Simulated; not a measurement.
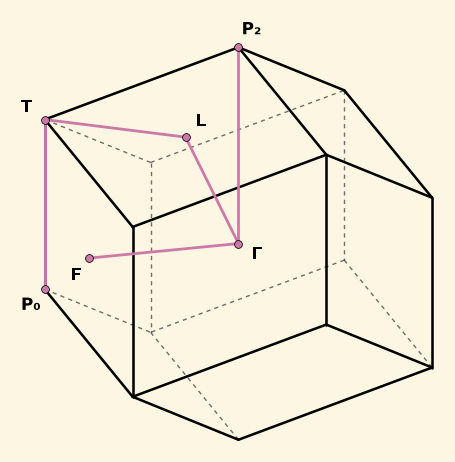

For Zn, coordinates from a relaxation with DFT PBEsol, scalar-relativistic, plane waves, PAW; the starting structure was generated, so it need not be a known form of this composition: the figure shows the first Brillouin zone with its special points and a band path. The drawing is computed from the coordinates (standard cell, symmetry found to 0.002 Å).

Labels and path follow the convention of Hinuma et al. (2017), as computed by seekpath.

Q: What lattice type do the shape and the labels point to?

A: A rhombohedral lattice (hR; extended symbol hR2). The zone is a rhombic dodecahedron in its combinatorial type: 12 faces (12 with 4 edges), 24 edges, 14 vertices.

Q: Write the standard path through the labelled points.

A: Γ–L–T–P₀ | P₂–Γ–F

The PBEsol cell relaxation behind this took 99 s of wall time on one thread (processor not recorded). The program was a development build.
